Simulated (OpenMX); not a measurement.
## Energy of PbS along an even scaling of the cell

System: PbS (Fm-3m, 2 atoms in the cell).
Method: Kohn-Sham DFT of a periodic cell, PBE, OpenMX 2013 PBE set, no spin polarisation (OpenMX 3.8.5).

The 7 runs differ only in the geometry, by an even scaling of the cell at fixed fractional positions. The structure derives from an entry of the Crystallography Open Database.

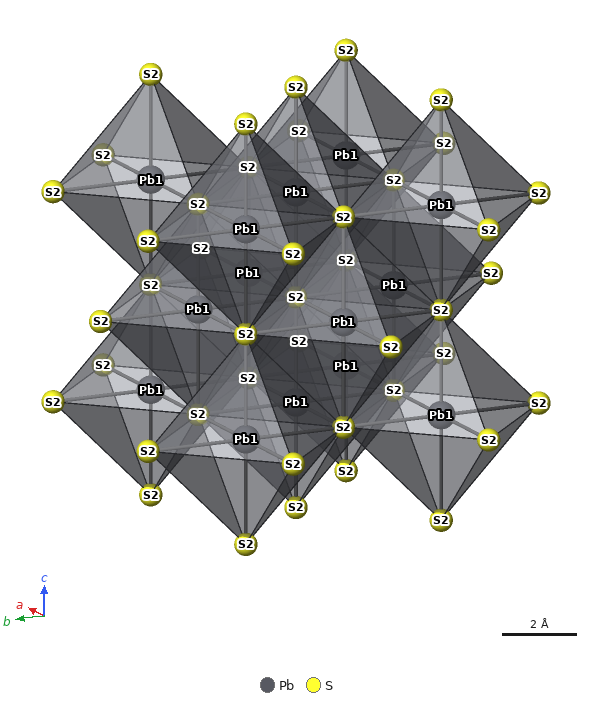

Figure 1. The structure of run 4 (polyhedral view of the cell 4 times as large as that of the calculation, set on its symmetry axes, seen at an oblique angle; polyhedra are completed across the faces of the cell; atoms are numbered from 1 in the order of the input). An atom can appear more than once, as a periodic image.

**Input of run 4**
```
System.CurrrentDirectory             ./
System.Name                          PbS
DATA.PATH                            ./DFT_DATA13
level.of.stdout                      1
level.of.fileout                     0
Species.Number                       2
<Definition.of.Atomic.Species
  Pb  Pb8.0-s3p2d2f1         Pb_PBE13
  S   S7.0-s2p2d1f1          S_PBE13
Definition.of.Atomic.Species>

Atoms.Number                         2
Atoms.SpeciesAndCoordinates.Unit     FRAC
<Atoms.SpeciesAndCoordinates
    1  Pb    0.0000000000    0.0000000000    0.0000000000   7.000  7.000
    2  S     0.5000000000    0.5000000000    0.5000000000   3.000  3.000
Atoms.SpeciesAndCoordinates>

Atoms.UnitVectors.Unit               Ang
<Atoms.UnitVectors
     0.0000000000    2.9657500000    2.9657500000
     2.9657500000    0.0000000000    2.9657500000
     2.9657500000    2.9657500000    0.0000000000
Atoms.UnitVectors>

scf.XcType                           GGA-PBE
scf.SpinPolarization                 off
scf.ElectronicTemperature            580.226
scf.energycutoff                     500.0
scf.maxIter                          100
scf.EigenvalueSolver                 band
scf.Kgrid                            9 9 9
scf.Mixing.Type                      rmm-diisk
scf.Init.Mixing.Weight               0.05
scf.Min.Mixing.Weight                0.001
scf.Max.Mixing.Weight                0.3
scf.Mixing.History                   25
scf.Mixing.StartPulay                8
scf.criterion                        1.0e-8
MD.Type                              nomd
```

Command:
```bash
openmx PbS.dat -nt 1 > PbS.std
```

Lattice vectors (Å) and fractional positions of run 4:
```
   0.000000    2.965750    2.965750
   2.965750    0.000000    2.965750
   2.965750    2.965750    0.000000
Pb  0.000000  0.000000  0.000000
S   0.500000  0.500000  0.500000
```

Run 5 has the same physical settings and fractional positions; its lattice vectors (Å) are:
```
   0.000000    2.985391    2.985391
   2.985391    0.000000    2.985391
   2.985391    2.985391    0.000000
```

**Results, with one run withheld**

```tsv
run	volume per atom (Å³)	free energy per atom, from the lowest run given (meV)	gap on the mesh (eV)
1	24.521	59.36	0.69
2	25.042	38.15	0.72
3	25.564	22.03	0.75
4	26.086	10.60	0.78
5	26.607	?	?
6	27.129	0.00	0.85
7	27.651	0.03	0.89
```

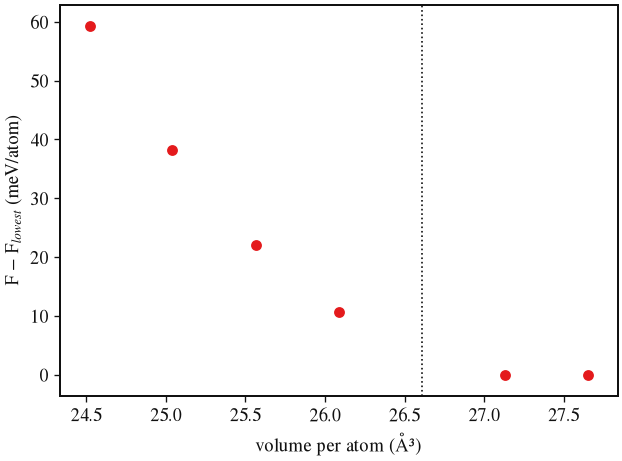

Figure 2. Free energy per atom of the runs given; the dotted line marks run 5.

Fit the runs given and predict run 5.

A cubic polynomial in V^(−2/3) (the Birch–Murnaghan form), fitted to the 6 runs given, misses them by at most 0.01 meV per atom. With x = V^(−2/3) − 0.11406 Å⁻², it reads F = 12.967 + 6726.2 x + 8.4989e+05 x² + 9.0658e+05 x³ (meV per atom). At run 5 it gives 3.40 meV per atom, and the run itself gives 3.43. The fit has its minimum at 27.381 Å³ per atom, where V d²F/dV² gives 52.9 GPa: the bulk modulus at this level, since symmetry fixes the shape and the positions. The gap on the mesh goes, without turning, from 0.69 eV in run 1 to 0.89 eV in run 7; run 5 has 0.82 eV. These are gaps of this functional on this mesh, which can miss the band edges; they aren't the measured gap.

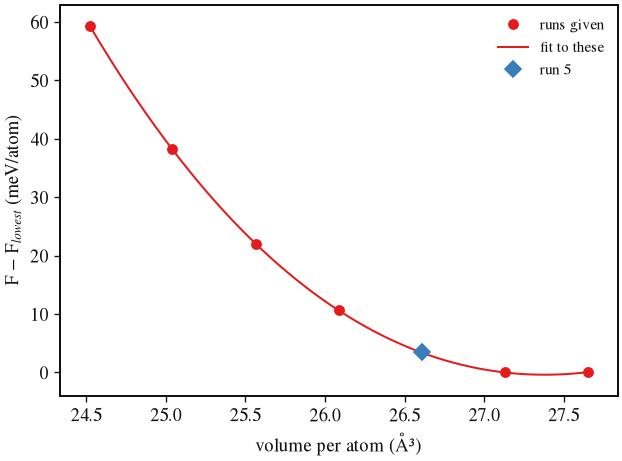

Figure 3. The fit and the withheld run.

**Some lines of the output (run 5)**
```
[...]
  Cell_Volume =    359.112309527994 (Bohr^3)
        Total energy (Hartree) at MD = 1
   kloop=0
   kloop=1
   kloop=364
```

Notes: Points of doubt noted for this run: few d functions beyond semicore. Spin–orbit coupling is left out, which matters for Pb. With a small basis of atomic orbitals these values can differ much from converged plane-wave results.

Run times: 7 timed runs behind this (PBE single point; inputs of 2 atoms) needed 3.3 to 4.3 min of wall time each (median 3.7 min), on one thread of AMD EPYC 7R43 (Zen 3) or Intel Xeon 6975P-C (Granite Rapids). The hosts were shared, so the times are rough.
